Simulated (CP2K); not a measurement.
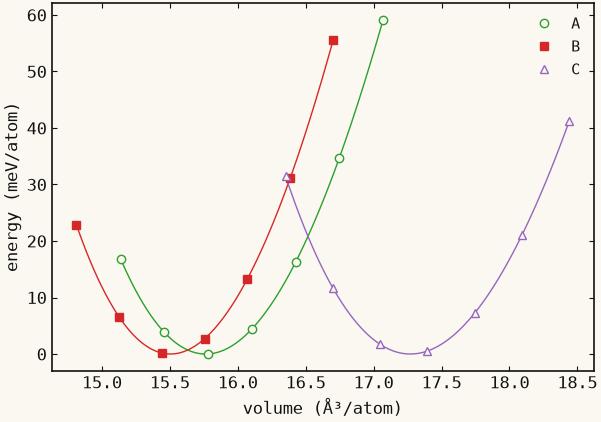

The figure shows the energy against volume, with one curve for each compound, for NbP, TaAs and TaP (all in space group I4_1md (No. 109)). The labels are replaced by letters.

Calculation (CP2K 2026.2): DFT in Gaussian orbitals with a plane-wave density, no spin polarisation; energies at scaled volumes of the given cell, shape and fractions fixed, counted from the fit's minimum, third-order Birch-Murnaghan fit. Level: PBEsol.

k mesh 11×11×11; occupations Fermi–Dirac; smearing width 0.05 eV; potentials GTH PBE with UZH TZVP basis; density cutoff 6123 eV.

Which letter stands for which compound?

A: NbP; B: TaP; C: TaAs.

Limits of the calculation: shape and atomic fractions are frozen while scaling, which makes layered, chain and framework solids too stiff.

Cost: 3 timed runs behind this (PBEsol equation of state; inputs of 4 atoms) needed 7.7 to 19 min of wall time each, on 4 threads of various Arm Neoverse and Intel Xeon processors. The hosts were shared with other jobs, which can slow a run.
